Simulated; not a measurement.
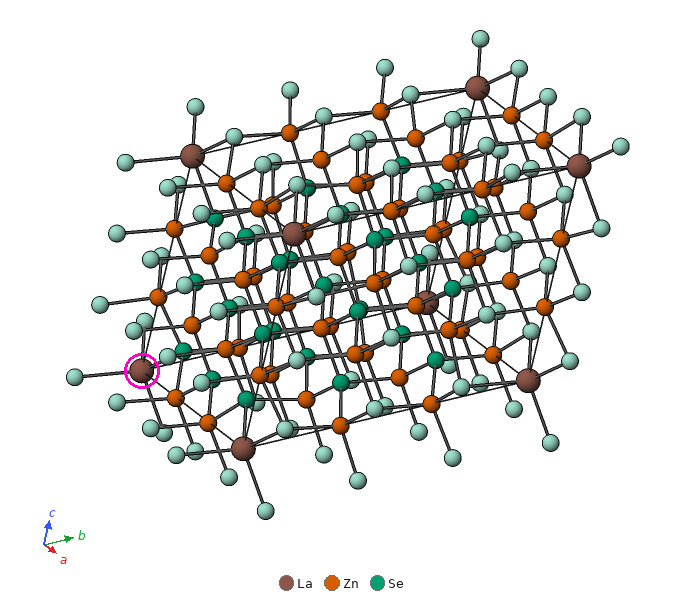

This ball-and-stick model is shown slightly off an axis. One simulation cell is framed, with atoms on its boundary repeated. The bonded neighbours beyond the faces are included, in fainter colours.

Pairs joined by sticks: La–Se up to 3.54 Å, Se–Zn up to 3.08 Å (cut-off distances).

The composition is LaZn26Se27.

Which atoms are bonded to Zn?

Four Se in a distorted tetrahedral arrangement.

Name the atom inside the ring and give its neighbours.

It is the only lanthanum atom in the cell, bonded to four Se in a tetrahedral arrangement.

Does the bonding give isolated units, chains, sheets or a framework?

The bonds build a three-dimensional framework.

State the coordination numbers.

As the bonds are drawn, the neighbour counts come to Se 4.

Provenance: a structure as deposited in the Crystallography Open Database, repeated into a supercell with a point defect put in. The atoms were relaxed in a fixed cell with DFT, PBE, plane-wave PAW, scalar-relativistic.

Cost: a run of the calculation behind this (54 atoms in its input) took 2.8 min of wall time on 4 threads of Arm Neoverse V2, with a peak memory of 5.9 GiB. The host was shared with other jobs. The program was a development build.
